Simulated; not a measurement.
Consider ZrS (slab).

Input file:

```
crystal:
  lattice:
    - [7.3942441816, 0.0, 0.0]
    - [-3.6971220908, 6.4036033031, 0.0]
    - [0.0, 0.0, 24.546718866]
  atoms:
    - { symbol: S, position: [0.1666666667, 0.3333333333, 0.3462784597] }
    - { symbol: S, position: [0.1666666667, 0.8333333333, 0.3462784597] }
    - { symbol: S, position: [0.6666666667, 0.3333333333, 0.3462784597] }
    - { symbol: S, position: [0.6666666667, 0.8333333333, 0.3462784597] }
    - { symbol: Zr, position: [0.3333333333, 0.1666666667, 0.4077670758] }
    - { symbol: Zr, position: [0.3333333333, 0.6666666667, 0.4077670758] }
    - { symbol: Zr, position: [0.8333333333, 0.1666666667, 0.4077670758] }
    - { symbol: Zr, position: [0.8333333333, 0.6666666667, 0.4077670758] }
    - { symbol: S, position: [0.5, 0.5, 0.4692556919] }
    - { symbol: S, position: [0.5, 0.0, 0.4692556919] }
    - { symbol: S, position: [0.0, 0.5, 0.4692556919] }
    - { symbol: S, position: [0.0, 0.0, 0.4692556919] }
    - { symbol: Zr, position: [0.6666666667, 0.3333333333, 0.5307443081] }
    - { symbol: Zr, position: [0.6666666667, 0.8333333333, 0.5307443081] }
    - { symbol: Zr, position: [0.1666666667, 0.3333333333, 0.5307443081] }
    - { symbol: Zr, position: [0.1666666667, 0.8333333333, 0.5307443081] }
    - { symbol: S, position: [0.8333333333, 0.6666666667, 0.5922329242] }
    - { symbol: S, position: [0.8333333333, 0.1666666667, 0.5922329242] }
    - { symbol: S, position: [0.3333333333, 0.6666666667, 0.5922329242] }
    - { symbol: S, position: [0.3333333333, 0.1666666667, 0.5922329242] }
    - { symbol: Zr, position: [0.0, 0.5, 0.6537215403] }
    - { symbol: Zr, position: [0.0, 0.0, 0.6537215403] }
    - { symbol: Zr, position: [0.5, 0.5, 0.6537215403] }
    - { symbol: Zr, position: [0.5, 0.0, 0.6537215403] }
basis:
  ecutwfc: 420
kpoints:
  mp_grid: { grid: [6, 6, 1] }
hamiltonian:
  xc: pbe
scf:
  occupations: { method: gaussian, width: 0.1 }
output:
  forces: true
  eigenvalues: true
  write_density: true
  write_potential: true
  elf: true
  volumetric_format: npy
relax:
  adjacent_minimum: "off"
  f_tol: 0.03
  max_steps: 70
  constraints: [{ sites: [0, 1, 2, 3, 4, 5, 6, 7, 8, 9, 10, 11] }]
efield:
  axis: 3
  dipole_correction: true
  ramp_width: 0.04
```

Run with:

```sh
dft run input.yaml --threads 4 --pin off --max-ram 10240MiB --backend cpu --events-out ev --progress --plain --runs-dir out
```

The fields are those of the run's last geometry, not of the input's.

Relaxed with some atoms held in place (force components of up to 1.2 eV/Å remain on those).

Computed with an electronic-structure code, DFT PBE, scalar-relativistic, plane waves, PAW.

Predict the valence pseudo-density and electron localisation function between the atoms.

Zr–S (2.47 Å): ρ is about 0.47 e/Å³ halfway; the ELF peaks at about 0.80 in the valence shell of S, 0.8 Å from its nucleus, and is about 0.25 at the midpoint; no localised pair shows between them.
Zr–S (2.60 Å): ρ is about 0.34 e/Å³ halfway; the ELF peaks at about 0.80 in the valence shell of S, 0.8 Å from its nucleus, and is about 0.20 at the midpoint; no shared electron pair shows on this line.
Zr–S (2.65 Å): the density is about 0.32 e/Å³ at the midpoint; the ELF peaks at about 0.85 in the valence shell of S, 0.8 Å from its nucleus, and is about 0.25 at the midpoint; no shared electron pair shows on this line.

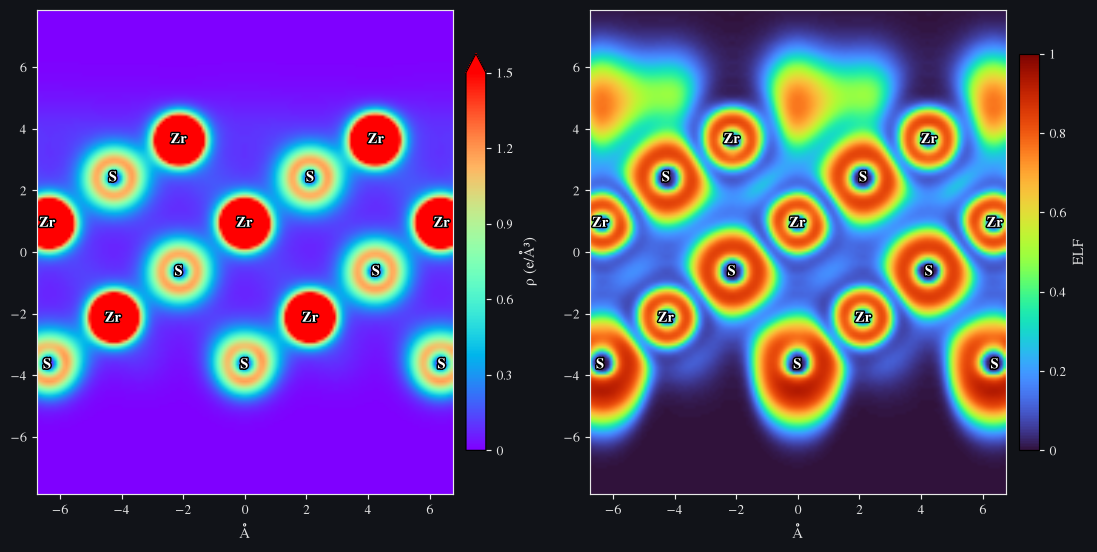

Computed valence pseudo-density and electron localisation function on the (110) plane of the calculation cell, a cut from vacuum to vacuum, in this order. 

Core electrons are frozen (PAW), and the valence fields are smoothed inside the atomic spheres.

Timing: a run of the PBE relaxation behind this (24 atoms in its input) took 3.9 min of wall time on 4 threads of Intel Xeon Platinum 8259CL (Skylake/Cascade Lake), with a peak memory of 3.3 GiB. The host was shared with other jobs. The program was a development build.
